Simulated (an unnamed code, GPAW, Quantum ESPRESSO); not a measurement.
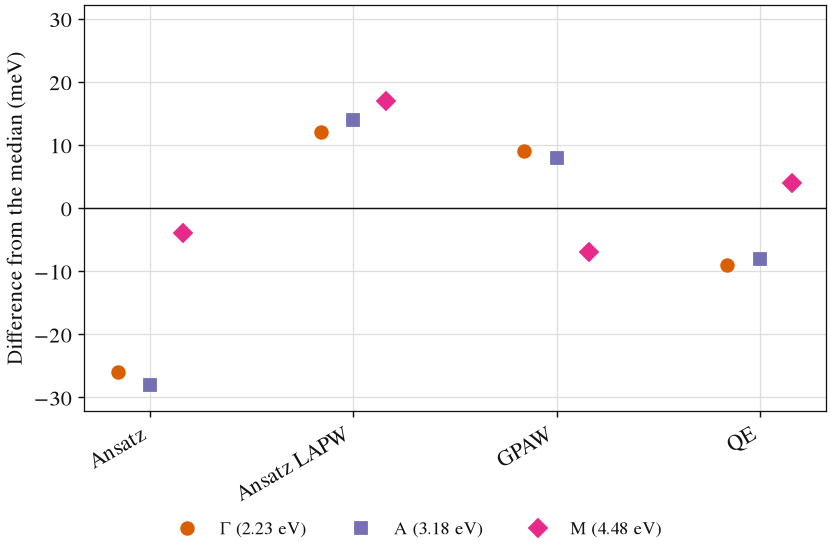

Lowest conduction level at each named k point, counted from the valence-band top at Γ, for Al$_{2}$O$_{3}$, space group P-3m1 (No. 164), 5 atoms in the cell; a = 3.017 Å, c = 7.575 Å (hexagonal axes). Four runs by three programs used PBEsol (no spin polarisation, no spin-orbit coupling) on the same cell and 10×10×4 k mesh. The plot shows each result less the median of the plane-wave and all-electron runs, which the legend gives. The cell is at −4 GPa in the unnamed code.

What spread should one expect between these programs?

Answer. The plane-wave and all-electron programs (unnamed code, Quantum ESPRESSO, GPAW and unnamed-code LAPW) agree within 42 meV at these points.

```
         program          kind  valence electrons  Γ (eV)  A (eV)  M (eV)
         unnamed   plane waves                 24   2.199   3.150   4.481
    unnamed LAPW  all-electron                  –   2.237   3.192   4.502
            GPAW   plane waves                 24   2.234   3.186   4.478
Quantum ESPRESSO   plane waves                 24   2.216   3.170   4.489
```

Settings. Unnamed-code PAW, 420 eV cutoff, Fermi-Dirac smearing of 0.05 eV (unnamed code). all-electron LAPW, Fermi-Dirac smearing of 0.05 eV (unnamed code). PAW data sets generated in the run's folder for this functional, 800 eV cutoff, Gaussian smearing of 0.02 eV (GPAW). GBRV 1.5 PBEsol, 612 eV cutoff, Fermi-Dirac smearing of 0.05 eV (Quantum ESPRESSO 7.5).

LDA, GGA and most meta-GGA functionals understate gaps. The usual form of Al2O3 is corundum. The unnamed code: the PAW data sets were made with another functional.

Wall time of the runs with 5 atoms in the input: PBEsol band structure in the unnamed code, 5.2 s on one thread; PBEsol single point in the unnamed code, 7.1 s on 4 threads. They ran on various Arm Neoverse and Intel Xeon processors. The hosts were shared, and the unnamed code was a development build.
